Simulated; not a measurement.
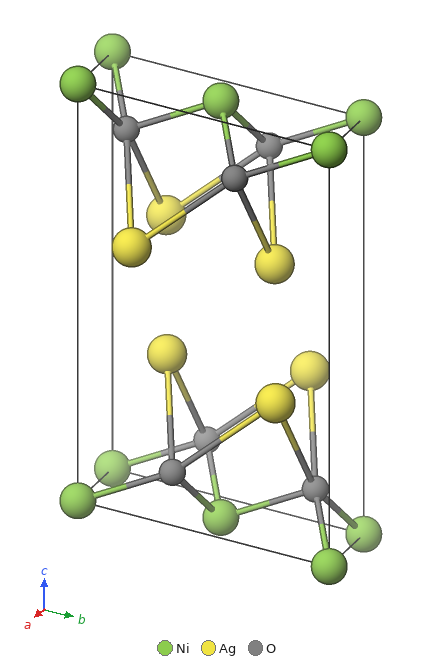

Crystal structure, ball-and-stick style, seen slightly off an axis. Lines trace the edges of the cell (the run's own, in a reduced setting).

```xyz
10
Lattice="-1.4754 -2.5554 0.0000 4.4261 -2.5554 0.0000 -1.4754 0.8518 8.0967" Properties=species:S:1:pos:R:3 pbc="T T T"
Ni    0.0000    0.0000    0.0000
Ni    1.4754   -2.5554    0.0000
Ag   -1.4754   -2.5554    5.1968
Ag    1.4754   -2.5554    5.1968
Ag    0.0000   -1.7036    2.8998
Ag    1.4754   -4.2591    2.8998
O     0.0000   -3.4072    1.0337
O     2.9508   -3.4072    1.0337
O    -1.4754   -0.8518    7.0630
O     0.0000   -3.4072    7.0630
```

Setup: DFT, PAW plane waves, r2SCAN+U; plane waves up to 500 eV, k-points about 0.35 Å⁻¹ apart, Methfessel-Paxton smearing of 0.11 eV, U = 3.20 eV and J = 0.65 eV on Ni d, collinear spins.

> Which magnetic order comes out?

In the lowest state found: ferromagnetic (within this cell). Site moments: 2 Ni +1.4 μB. The net spin moment of the whole cell is 2.3 μB, including what lies between the atoms and on sites without an arrow.

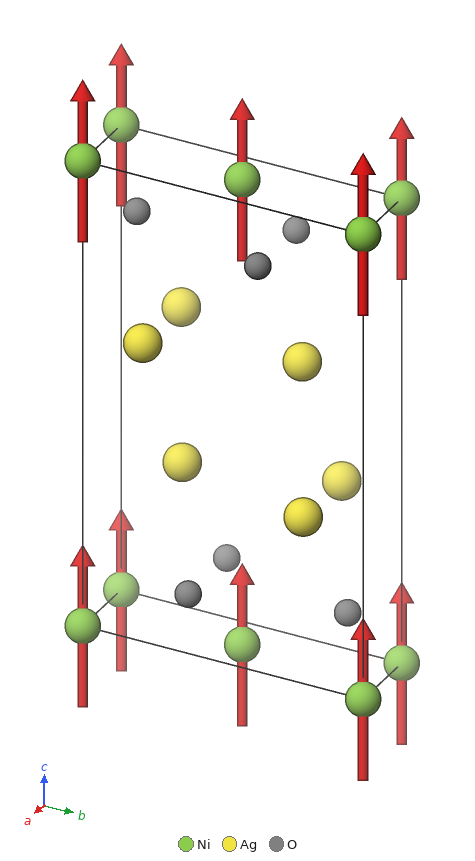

Arrows are the site magnetic moments above 0.25 μB (those induced on non-metal atoms are left out); longer means larger, and red and blue are up and down (without spin-orbit coupling the axis itself is arbitrary).

Where the cell comes from: a structure as deposited in the Crystallography Open Database, scaled to 103.3 % of the listed volume. No relaxation was applied. The program was used for an electronic-structure calculation on it.

The run behind this (10 atoms in its input) needed 1.7 min on 2 threads (processor not recorded). The program was a development build.
